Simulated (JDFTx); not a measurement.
# Energy of AgI along an even scaling of the cell

System: AgI (Fm-3m, 2 atoms in the cell).
Method: Kohn-Sham DFT of a periodic cell, PBEsol, PseudoDojo-SR-PBEsol-0.4.1-standard, no spin polarisation (JDFTx 1.7.0 (patched build)).

The 7 runs differ only in the geometry, by an even scaling of the cell at fixed fractional positions. The structure derives from a Materials Project entry.

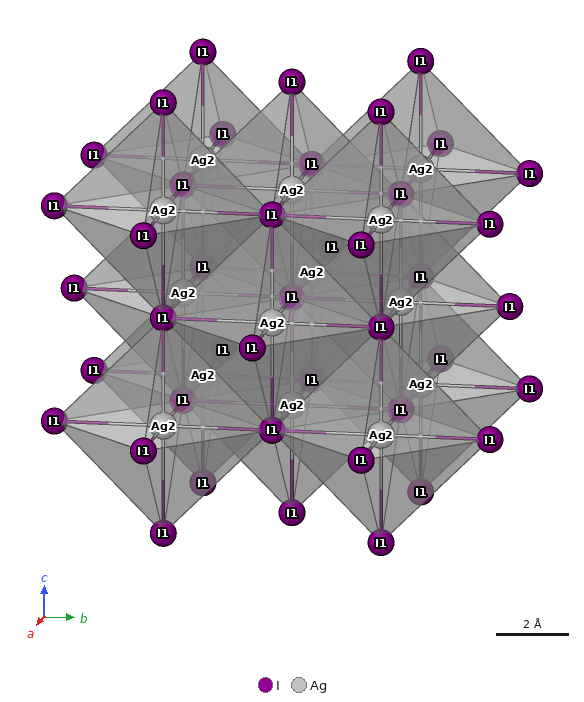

Figure 1. The structure of run 4 (polyhedral view of the cell 4 times as large as that of the calculation, set on its symmetry axes, seen slightly off an axis; polyhedra are completed across the faces of the cell; atoms are numbered from 1 in the order of the input). An atom can appear more than once, as a periodic image.

**Input of run 4**
```
lattice \
    0.0000000000     3.0845000000     3.0845000000 \
    3.0845000000     0.0000000000     3.0845000000 \
    3.0845000000     3.0845000000     0.0000000000
latt-scale 1.889726124626 1.889726124626 1.889726124626
coords-type Lattice
ion I      0.5000000000     0.5000000000     0.5000000000 1
ion Ag     0.0000000000     0.0000000000     0.0000000000 1

ion-species pseudo/I.upf
ion-species pseudo/Ag.upf
elec-cutoff 41 328
elec-ex-corr gga-PBEsol
kpoint-folding 8 8 8
elec-smearing Fermi 0.0018374661
elec-n-bands 19
electronic-SCF nIterations 100 energyDiffThreshold 1e-09
electronic-minimize nIterations 30 energyDiffThreshold 1e-7
forces-output-coords Cartesian

dump-name run.$VAR
dump End Ecomponents EigStats BandEigs Kpoints Forces Stress ElecDensity Dtot KEdensity
```

Command:
```bash
jdftx -c 1 -i AgI.in -o AgI.out
```

Run 5 differs from it as follows:
```diff
-    0.0000000000     3.0845000000     3.0845000000 \
-    3.0845000000     0.0000000000     3.0845000000 \
-    3.0845000000     3.0845000000     0.0000000000
+    0.0000000000     3.1049277476     3.1049277476 \
+    3.1049277476     0.0000000000     3.1049277476 \
+    3.1049277476     3.1049277476     0.0000000000
```

**Results, with one run withheld**

```csv
run,volume per atom (Å³),"free energy per atom, from the lowest run given (meV)",pressure (GPa),gap on the mesh (eV)
1,27.586,0.00,−1.15,0.46
2,28.173,5.46,−1.95,0.52
3,28.759,13.68,−2.65,0.58
4,29.346,24.30,−3.25,0.63
5,29.933,?,?,?
6,30.520,51.39,−4.22,0.73
7,31.107,67.38,−4.61,0.78
```

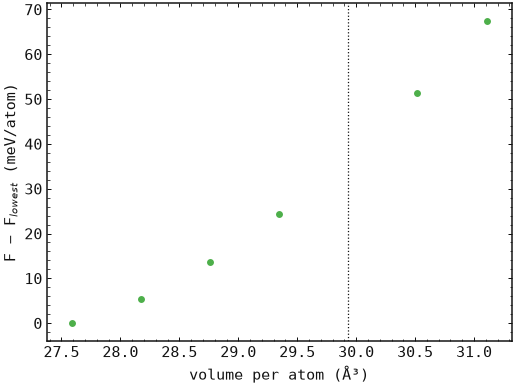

Figure 2. Free energy per atom of the runs given; the dotted line marks run 5.

What should run 5 give?

A cubic polynomial in V^(−2/3) (the Birch–Murnaghan form), fitted to the 6 runs given, misses them by at most 0.01 meV per atom. With x = V^(−2/3) − 0.10545 Å⁻², it reads F = 21.506 − 7911 x + 6.2772e+05 x² + 4.7556e+06 x³ (meV per atom). At run 5 it gives 36.96 meV per atom, and the run itself gives 36.96. The slope of the fit gives a pressure −dF/dV of −3.71 GPa there, and the run prints −3.76 GPa. The two needn't agree exactly: the fit is approximate, and the printed stress is taken on a finite basis. The fit has no minimum inside this range. The gap on the mesh goes, without turning, from 0.46 eV in run 1 to 0.78 eV in run 7; run 5 has 0.68 eV. These are gaps of this functional on this mesh, which can miss the band edges; they aren't the measured gap.

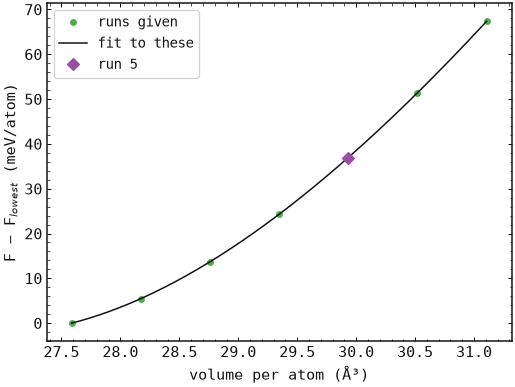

Figure 3. The fit and the withheld run.

**Some lines of the output (run 5)**
```
[...]
unit cell volume = 404
     Etot =     -159.0593037002971357
        F =     -159.0593047312997328
	HOMO-LUMO gap: +0.025023
	Optical gap  : +0.075617 at state 0 ( [ +0.000000 +0.000000 +0.000000 ] spin 0 )
```

Cost: 7 timed runs behind this (PBEsol equation of state; inputs of 2 atoms) took 96 s to 2.3 min of wall time each (median 1.8 min), on one thread of Intel Xeon Platinum 8375C (Ice Lake). The hosts were shared with other jobs, which can slow a run.
